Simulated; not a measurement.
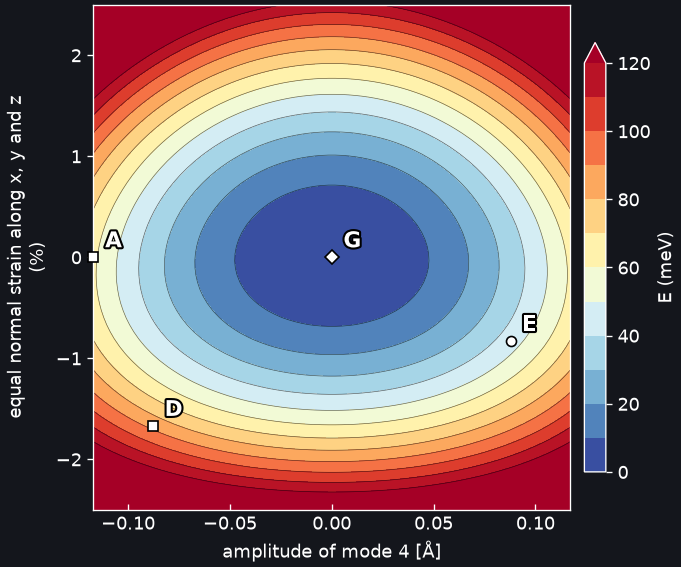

Si (Fd-3m, No. 227; 4 atoms in the cell). The energy is mapped over a normal mode and a strain (zone-centre modes of the 4-atom cell of this scan, which folds in the wave vector (0, 1/2, 1/2) of the primitive cell) (x, y and z along the cube axes). First axis: amplitude of mode 4 (145 cm⁻¹), largest displacement in the unstrained cell. Second axis: equal normal strain along x, y and z. Nothing is relaxed (the pattern is fixed in fractional coordinates). Grid: 9 × 7 points; 35 points were computed and 28 follow by symmetry. Points are written as (first, second). Energies: meV per cell, counted from the lowest grid point. All numbers below come from DFT PBE, scalar-relativistic, plane waves, PAW. Settings: cutoff 420 eV, k-mesh 8×8×6 in the order of the run's cell vectors, gaussian smearing 0.05 eV, no spin polarisation.

The picture shows filled contours, one colour for all values above the top of the scale, lettered points. Between grid points the surface is interpolated.

**Is A the lowest point of the computed grid?**

No. A lies 62 meV above the lowest grid point, which is at (0.000 Å, 0.00 %).

**Rank the lettered points by energy, lowest first.**

G (0 meV), E (45 meV), A (62 meV), D (87 meV).

PAW datasets: the set soft_1.

Run time: the run behind this (4 atoms in its input) took 10 min of wall time on one thread of Arm Neoverse N1. Launch command: `dft run input.yaml --threads 1 --pin off --max-ram 2048MiB --backend cpu --events-out ev --progress --plain --runs-dir out`. The host was shared, so the time is rough. The program was a development build.
